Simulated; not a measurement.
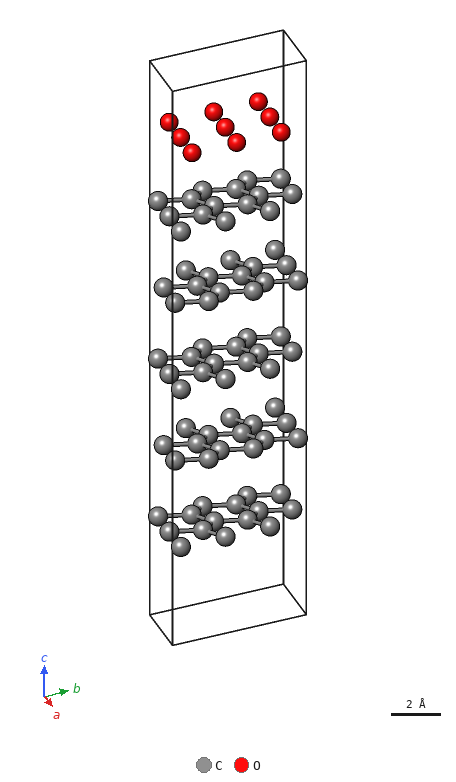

Figure 1. The structure (ball-and-stick view of the 2 × 3 repeat of the cell, with the vacuum cut short, seen slightly off an axis). An atom can appear more than once, as a periodic image.

## C10O: single-point calculation

- system: C10O (slab, 11 atoms in the cell)
- method: DFT, PBE, dispersion d3bj, plane waves, PAW

The structure derives from a Materials Project entry.

Input file
```yaml
crystal:
  lattice:
    - [2.4655379958, 0.0, 0.0]
    - [-1.2327689979, 2.1341461202, 0.0]
    - [0.0, 0.0, 32.5979677131]
  atoms:
    - { symbol: C, position: [0.0833101794, 0.1666203587, 0.2607524516] }
    - { symbol: C, position: [0.4166898207, 0.8333796413, 0.2607524516] }
    - { symbol: C, position: [0.5833101794, 0.1666203587, 0.3650391123] }
    - { symbol: C, position: [0.9166898206, 0.8333796413, 0.3650391123] }
    - { symbol: C, position: [0.0833101794, 0.1666203587, 0.469323241] }
    - { symbol: C, position: [0.4166898207, 0.8333796413, 0.469323241] }
    - { symbol: C, position: [0.5833101794, 0.1666203587, 0.5736099016] }
    - { symbol: C, position: [0.9166898206, 0.8333796413, 0.5736099016] }
    - { symbol: C, position: [0.0833101794, 0.1666203587, 0.6778940303] }
    - { symbol: C, position: [0.4166898207, 0.8333796413, 0.6778940303] }
    - { symbol: O, position: [0.0833101794, 0.4166203587, 0.7787092417] }
basis:
  ecutwfc: 420
  ecutrho_ratio: 0
kpoints:
  mp_grid: { grid: [12, 12, 1] }
hamiltonian:
  xc: pbe
  dispersion: d3bj
scf:
  occupations: { method: gaussian, width: 0.1 }
  max_iter: 60
output:
  forces: true
  eigenvalues: true
  stress: true
efield:
  axis: 3
  dipole_correction: true
  ramp_width: 0.04
```

Machine: 2 threads of AMD EPYC (Zen 5), 32 GiB of memory available, shared host.

Run as:
```bash
dft run input.yaml --threads 2 --pin off --max-ram 5120MiB --backend cpu --events-out ev --progress --plain --runs-dir out
```

Log
```
Error: invalid value for `basis.ecutrho_ratio`: must be in [1, 1024]; got 0
```

What the run reported

| quantity | value |
| --- | --- |
| outcome | refused by the program |

What went wrong

A setting was made wrong on purpose: a density cutoff below the usual four times the waves' (`basis.ecutrho_ratio`). The density grid cannot represent the products of the waves. The program refused the input: “invalid value for `basis.ecutrho_ratio`: must be in [1, 1024]; got 0”

Cost: the run behind this (11 atoms in its input) lasted 0.03 s of wall time on 2 threads of AMD EPYC 9R45 (Zen 5). The machine was shared with other jobs. The program was a development build.
